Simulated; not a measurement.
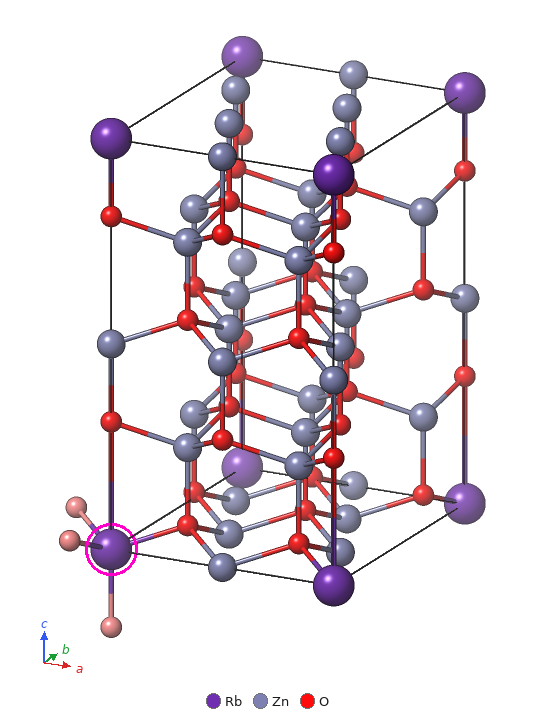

View slightly off an axis, drawn as a ball-and-stick model. One cell (the run's own, in a reduced setting) is outlined, and atoms on its boundary appear in each equivalent place. The neighbours of the ringed atom that lie outside the box are added in fainter colours.

Cell dimensions are a = 6.50 Å, b = 8.60 Å, c = 10.41 Å, α = 90.00°, β = 90.00°, γ = 100.89°.

A stick is drawn for O–Rb up to 3.72 Å, O–Zn up to 2.44 Å (cut-off distances).

The composition is RbZn₂₃O₂₄.

**Give the coordination environment of Zn.**

Each Zn has four O in a tetrahedral arrangement at about 2.0 Å.

**How far does the bonding extend?**

The bonds build a three-dimensional framework.

Its origin is a measured structure from the Crystallography Open Database, repeated into a supercell with a point defect put in. Earlier steps of the study, as a rule a relaxation of our own, may have changed the cell and positions, so they can lie some per cent off the listed ones. An electronic-structure calculation with the program was run on it.

At this level of theory the run's own cell isn't at rest (compressed, at 11 GPa and force components up to 8.5 eV/Å), so its distances can differ from those at equilibrium, the more so the softer the solid.

Timing: the run behind this (48 atoms in its input) needed 2.2 min on 4 threads of Arm Neoverse V1, with a peak memory of 3.3 GiB. The command was `dft run input.yaml --threads 4 --pin off --max-ram 8192MiB --backend cpu --events-out ev --progress --plain --runs-dir out`. The host was shared, and the program was a development build.
